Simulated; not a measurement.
**Run report: Ti, single-point calculation (part 2 of 2)**

The same run, continued: Ti (slab, 10 atoms in the cell); DFT PBE, scalar-relativistic, plane waves, PAW, no spin polarisation; cutoff 420 eV, 9×9×1 k-mesh, Gaussian smearing of 0.1 eV. The structure derives from a Materials Project entry. It belongs to a series of runs on one base structure; here: (0 0 1) slab cut from the bulk.

Geometry of the input (Å; fractional positions):
```
4.5795  0.0000  0.0000
-2.2898  3.9660  0.0000
0.0000  0.0000  23.4965
Ti 0.0000  0.0000  0.3192
Ti 0.3333  0.6667  0.3795
Ti 0.6667  0.3333  0.3795
Ti 0.0000  0.0000  0.4397
Ti 0.3333  0.6667  0.5000
Ti 0.6667  0.3333  0.5000
Ti 0.0000  0.0000  0.5603
Ti 0.3333  0.6667  0.6205
Ti 0.6667  0.3333  0.6205
Ti 0.0000  0.0000  0.6808
```

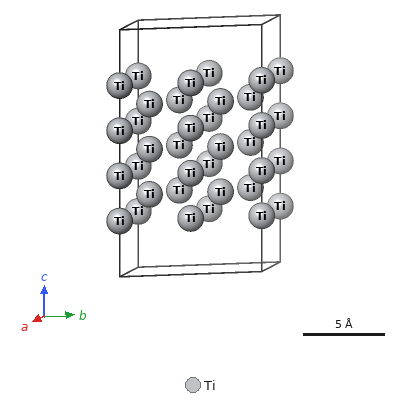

**Figure 1.** The structure (spheres-only view of the 1 × 2 repeat of the cell, with the vacuum cut short, seen slightly off an axis). An atom can appear more than once, as a periodic image.

### Output, continued
```
SCF iter   1: F=—  HF=-24992.473887 eV  |F-HF|=—  |Δ(HF+E_count)|=         —  Δρ=1.42e-2  dr2=3.22e0  ethr=1.77e-3  p=0.000 e·Å  D=7.26e-14 V/Å  ΔV_dip=-0.00 eV  dr2_dipole=1.11e-8  V_vac-E_F(+/−)=3.21/3.21 eV  ⟨swp⟩=8.8  Hψ=3908  notcnv=0
efield: sawtooth ramp at fractional position 0.9800 (placed from the atoms, in the widest stretch of the axis that holds none; the zero of the levels goes with the place), width 0.0400; the density the first Hamiltonian is built on has a dipole p = 0.000 e·Å; the dipole correction subtracts the counter field D = 7.26e-14 V/Å, which shifts the + side's vacuum level by -0.00 eV against the − side's; the planar-averaged density in the ramp window peaks in size at 3.9e-5 e/Å³
preconditioner: auto → LDOS  [metal: Δε(μ)=0.004 eV  Ē_g=2.169 eV  σ=0.100 eV  W_gap=0.02  n_scr=82 (ndim 8)  ℏωp=11.4 eV  f_vac=0.510  D(μ)=9.41/eV (n_scr^D=68)  β→1.0]
SCF iter   2: F=—  HF=-24992.527873 eV  |F-HF|=—  |Δ(HF+E_count)|=   5.40e-2  Δρ=2.00e-2  dr2=4.62e0  ethr=1.77e-3  p=0.000 e·Å  D=7.75e-6 V/Å  ΔV_dip=-0.00 eV  dr2_dipole=4.49e-8  V_vac-E_F(+/−)=3.29/3.29 eV  ⟨swp⟩=3.8  Hψ=1456  notcnv=1  defer=23
SCF iter   3: F=—  HF=-24992.313579 eV  |F-HF|=—  |Δ(HF+E_count)|=   2.14e-1  Δρ=2.44e-3  dr2=3.22e-2  ethr=1.77e-3  p=0.000 e·Å  D=5.79e-6 V/Å  ΔV_dip=-0.00 eV  dr2_dipole=1.57e-9  V_vac-E_F(+/−)=3.20/3.20 eV  ⟨swp⟩=3.3  Hψ=1291  notcnv=0  defer=24
SCF iter   4: F=—  HF=-24992.315113 eV  |F-HF|=—  |Δ(HF+E_count)|=   1.53e-3  Δρ=1.21e-3  dr2=1.50e-2  ethr=2.69e-5  p=0.000 e·Å  D=3.12e-6 V/Å  ΔV_dip=-0.00 eV  dr2_dipole=8.53e-10  V_vac-E_F(+/−)=3.20/3.20 eV  ⟨swp⟩=2.2  Hψ=1234  notcnv=0  defer=19
SCF iter   5: F=—  HF=-24992.315089 eV  |F-HF|=—  |Δ(HF+E_count)|=   2.41e-5  Δρ=4.64e-4  dr2=2.15e-3  ethr=1.25e-5  p=0.000 e·Å  D=2.17e-6 V/Å  ΔV_dip=-0.00 eV  dr2_dipole=2.27e-10  V_vac-E_F(+/−)=3.19/3.19 eV  ⟨swp⟩=2.0  Hψ=951  notcnv=0  defer=19
SCF iter   6: F=—  HF=-24992.315245 eV  |F-HF|=—  |Δ(HF+E_count)|=   1.55e-4  Δρ=1.05e-4  dr2=5.90e-5  ethr=1.79e-6  p=-0.000 e·Å  D=-5.75e-7 V/Å  ΔV_dip=0.00 eV  dr2_dipole=1.42e-10  V_vac-E_F(+/−)=3.18/3.18 eV  ⟨swp⟩=2.0  Hψ=1040  notcnv=0  defer=19
SCF iter   7: F=—  HF=-24992.315547 eV  |F-HF|=—  |Δ(HF+E_count)|=   3.03e-4  Δρ=3.78e-5  dr2=6.58e-6  ethr=4.92e-8  p=-0.000 e·Å  D=-3.80e-8 V/Å  ΔV_dip=0.00 eV  dr2_dipole=5.15e-12  V_vac-E_F(+/−)=3.18/3.18 eV  ⟨swp⟩=2.8  Hψ=1437  notcnv=0  defer=19
SCF iter   8: F=—  HF=-24992.315553 eV  |F-HF|=—  |Δ(HF+E_count)|=   5.67e-6  Δρ=1.74e-5  dr2=2.30e-6  ethr=5.48e-9  p=0.000 e·Å  D=5.81e-8 V/Å  ΔV_dip=-0.00 eV  dr2_dipole=1.18e-13  V_vac-E_F(+/−)=3.18/3.18 eV  ⟨swp⟩=2.9  Hψ=1503  notcnv=0  defer=19
SCF iter   9: F=—  HF=-24992.315553 eV  |F-HF|=—  |Δ(HF+E_count)|=   4.85e-7  Δρ=3.66e-6  dr2=1.45e-7  ethr=1.92e-9  p=0.000 e·Å  D=1.28e-8 V/Å  ΔV_dip=-0.00 eV  dr2_dipole=5.54e-14  V_vac-E_F(+/−)=3.18/3.18 eV  ⟨swp⟩=2.0  Hψ=994  notcnv=0  defer=19
SCF iter  10: F=-24992.315553 eV  HF=-24992.315553 eV  |F-HF|=5.34e-9  |Δ(HF+E_count)|=   3.17e-8  Δρ=1.07e-6  dr2=8.09e-9  ethr=8.33e-11  p=-0.000 e·Å  D=-4.07e-9 V/Å  ΔV_dip=0.00 eV  dr2_dipole=2.34e-14  V_vac-E_F(+/−)=3.18/3.18 eV  ⟨swp⟩=20.8  Hψ=6220  notcnv=0
SCF 1 converged in 10 iterations: F = -24992.315553 eV  dr2 = 8.09e-9
  greatest PAW one-centre occupation: 0.999 electrons in one spin orbital (limit 2), on the Ti atom at site 6 (counted from 0), in its partial waves of l = 0
WARN: The output density's exchange-correlation potential varies sharply where the density is thin. Do not read a vacuum level from v_tot or v_xc, or from such a field of the output density. On a cell that repeats whose density bears no net charge and no dipole along the vacuum's axis use v_es (v_loc + v_h of the components); under efield.dipole_correction with no amplitude use v_es + v_field, which holds any external_charges[].barrier, or the levels of the report's work_function block, which leave it out; under a non-zero efield.amplitude the vacuum is tilted and has no level; on a cell that repeats and bears such a dipole with no correction it is tilted too, and efield.dipole_correction with no amplitude gives each side of its ramp a level where efield: is served; in a cell that repeats whose density bears a net charge (total_charge, or a fill off its count) it is curved and has none; of a slab under crystal.periodic whose density bears no net charge use v_es, which has a level on each side, short of where the two are joined; of another it falls or rises all the way out and has none; of a slab beside external_charges read slab_vacuum_level instead, which it has where they leave it neutral. The grid or the basis barely resolves most such structure, and the values can differ between equally converged runs; as a rule a tighter scf.convergence.dr2_threshold does not remove it. Where the density itself ripples (under the LDA too) a higher basis.ecutwfc lessens it. The files hold the spikes' plane waves up to the density's cutoff. Files: v_tot_of_output_density and the like, and their columns of v_z.tsv (output.write_potential); v_xc_of_output_density and the like, and their columns of v_comp_z.tsv (output.write_potential_components). Measured: with its Gaussian average of σ = 0.25 Å subtracted twice, the exchange-correlation potential is over 0.1 eV at 1184 of the grid points where the equally averaged density (valence and model cores) is under 1e-3 e/Å³, and 0.836 eV at the most among them, at an averaged density of 7.5e-8 e/Å³. See output.write_potential in the manual, Limitations
SCF converged after 10 iterations
Free energy (F): -24992.315553 eV
Harris-Foulkes:  -24992.315553 eV  (|F-HF|=5.34e-9)
Internal energy: -24992.263853 eV  (E = F + TS)
E sigma→0 (E₀):  -24992.289703 eV
Entropy (-TS):   -0.051700 eV (-5.170 meV/atom)
Fermi energy:    3.581665 eV
Dipole field:    D = 0.000000 V/Å  (p = 0.000000 e·Å, saw-weighted, corrected)
Work function:   Φ+ = 3.1807 eV   Φ− = 3.1807 eV
Levels:          The Fermi level and band energies are counted from a zero that moves with the ramp; work functions are not
--- Per-component energies (eV) ---
  E_band       = -2750.996611
  E_kinetic    = 2713.226996
  E_local      = -109766.329197  (includes V_loc(G=0)·N_el)
  E_nonlocal   = 86.157194
  E_hartree    = 53568.564857
  E_xc         = -967.695159
  E_vxc        = -1209.917917  (∫ρ·V_xc dr)
  E_paw        = -10477.355602  (= ΣΔE_a)
  E_vpaw       = -1711.271756  (= ΣTr[D̂ρ^β])
  E_aug_tail   = 0.001245  (compensation charges beyond the density's cutoff)
  E_efield     = 0.000000  (sawtooth field / dipole correction)
  E_vefield    = 0.000000  (∫n·V_field dr)
  E_ewald      = 39851.165814
  E_smearing   = -0.051700  (= −TS)
  E_closure    = 0.000000  (closes the sum)
  Σ components = -24992.315553   (vs F -24992.315553, Δ=0.00e0)
--- Forces (eV/Å), atoms counted from 1 ---
  atom   1  Ti     0.00000000    -0.00000000     1.18787498
  atom   2  Ti    -0.00000000    -0.00000000    -0.27151005
  atom   3  Ti     0.00000000     0.00000000    -0.27151005
  atom   4  Ti     0.00000000     0.00000000    -0.52976096
  atom   5  Ti    -0.00000000    -0.00000000    -0.00000005
  atom   6  Ti     0.00000000     0.00000000    -0.00000005
  atom   7  Ti    -0.00000000     0.00000000     0.52976095
  atom   8  Ti    -0.00000000    -0.00000000     0.27150941
  atom   9  Ti     0.00000000     0.00000000     0.27150941
  atom  10  Ti    -0.00000000     0.00000000    -1.18787525
  max |Σ_I F_I| component: 1.67e-6 eV/Å
--- Stress (GPa, compression-positive) ---
       -2.102082      -0.000000       0.000000
        0.000000      -2.102082      -0.000000
        0.000000      -0.000000      -2.071127
  P = ⅓ Tr σ = -2.0918 GPa (-20.918 kbar)
--- Band table (eV; the first three rows and the last of 12) ---
  k-point 0: bands = ["-53.6890", "-53.6889", "-53.3123", "-53.2792", "-53.1263", "-53.1238", "-53.0242", "-52.9590", "-52.9557", "-52.8537", "-30.0556", "-30.0499", "-29.9064", "-29.9064", "-29.9061", "-29.9061", "-29.6285", "-29.6285", "-29.5941", "-29.5941", "-29.5894", "-29.5894", "-29.5792", "-29.5792", "-29.5462", "-29.5391", "-29.4885", "-29.4885", "-29.3897", "-29.3764", "-29.3523", "-29.2599", "-29.1695", "-29.0746", "-29.0396", "-29.0396", "-29.0384", "-29.0384", "-28.9389", "-28.9389", "-2.1683", "-1.1546", "0.1863", "1.6762", "1.6762", "1.7338", "1.8596", "2.0224", "2.0224", "2.2633", "2.2633", "2.3022", "2.3022", "2.3898", "2.3919", "2.6981", "2.6981", "3.1554", "3.1554", "3.2449", "3.2449", "4.0176", "4.0280", "4.1272", "4.6703", "4.6703", "4.7033", "4.7033", "4.7419", "4.7419", "4.7959", "4.7959"]
  k-point 1: bands = ["-53.6888", "-53.6887", "-53.3109", "-53.2785", "-53.1227", "-53.1201", "-53.0201", "-52.9638", "-52.9604", "-52.8584", "-30.0568", "-30.0510", "-29.9104", "-29.9101", "-29.9100", "-29.9098", "-29.6651", "-29.6595", "-29.6265", "-29.6202", "-29.5693", "-29.5622", "-29.5600", "-29.5473", "-29.5407", "-29.4976", "-29.4782", "-29.4640", "-29.3831", "-29.3806", "-29.3498", "-29.2638", "-29.1707", "-29.0780", "-29.0545", "-29.0518", "-29.0361", "-29.0355", "-28.9538", "-28.9360", "-2.0287", "-1.0284", "0.2758", "1.6678", "1.7177", "1.7972", "1.8613", "1.9483", "2.0685", "2.1922", "2.1937", "2.3023", "2.3401", "2.4609", "2.5425", "2.5771", "2.7239", "3.1055", "3.1281", "3.2212", "3.3550", "4.0502", "4.1018", "4.1784", "4.5880", "4.6444", "4.6569", "4.6961", "4.7005", "4.7100", "4.7260", "4.7795"]
  k-point 2: bands = ["-53.6883", "-53.6883", "-53.3075", "-53.2768", "-53.1120", "-53.1091", "-53.0084", "-52.9772", "-52.9738", "-52.8718", "-30.0608", "-30.0544", "-29.9211", "-29.9200", "-29.9151", "-29.9151", "-29.7095", "-29.6795", "-29.6604", "-29.6488", "-29.5673", "-29.5581", "-29.5275", "-29.5156", "-29.4926", "-29.4481", "-29.4419", "-29.4185", "-29.3896", "-29.3549", "-29.3428", "-29.2743", "-29.1711", "-29.0976", "-29.0879", "-29.0871", "-29.0281", "-29.0280", "-28.9911", "-28.9285", "-1.6233", "-0.6644", "0.5308", "1.5824", "1.6901", "1.8330", "1.8905", "1.9747", "1.9946", "2.0256", "2.1926", "2.4237", "2.4274", "2.4474", "2.5950", "2.7556", "2.8119", "2.9928", "3.0447", "3.3942", "3.6228", "4.0049", "4.2375", "4.2390", "4.3954", "4.4528", "4.4766", "4.5165", "4.5758", "4.6039", "4.6230", "4.7368"]
  k-point 11: bands = ["-53.6873", "-53.6873", "-53.3005", "-53.2735", "-53.0476", "-53.0476", "-53.0439", "-53.0439", "-52.9419", "-52.9419", "-30.0817", "-30.0728", "-29.9162", "-29.9162", "-29.9162", "-29.9162", "-29.6877", "-29.6616", "-29.6616", "-29.6528", "-29.6511", "-29.6511", "-29.6414", "-29.4003", "-29.3985", "-29.3985", "-29.3169", "-29.3169", "-29.3023", "-29.2933", "-29.2933", "-29.2884", "-29.2884", "-29.1920", "-29.1920", "-29.1346", "-29.1346", "-28.9899", "-28.9881", "-28.8872", "0.3776", "0.7161", "0.7161", "0.8728", "1.4383", "1.4383", "1.5344", "1.7953", "2.0316", "2.0316", "2.5383", "2.8098", "2.8098", "3.1668", "3.1668", "3.1919", "3.1919", "3.3615", "3.4354", "3.4354", "3.5903", "3.6510", "3.6510", "3.8419", "3.9387", "3.9387", "3.9811", "4.0001", "4.0001", "4.2825", "4.2825", "4.6258"]
```

### Results in brief

```json
{"quantity": "outcome", "value": "converged"}
{"quantity": "electrons treated", "value": "120"}
{"quantity": "free energy", "value": "−24992.3156 eV"}
{"quantity": "work function, top face", "value": "3.18 eV"}
{"quantity": "work function, bottom face", "value": "3.18 eV"}
{"quantity": "Fermi energy", "value": "3.582 eV"}
{"quantity": "gap on the k-point mesh", "value": "none (metallic)"}
{"quantity": "work function (upper face)", "value": "3.18 eV"}
{"quantity": "largest force (length of the vector)", "value": "1.188 eV/Å"}
{"quantity": "hardware", "value": "1 thread of Intel Xeon @ 2.50GHz (Skylake/Cascade Lake), 189 GiB of memory available, shared host"}
{"quantity": "wall time", "value": "77 s"}
{"quantity": "peak memory", "value": "0.72 GiB"}
```

### Remarks

The program warns: the exchange-correlation potential is rough where the density is thin.
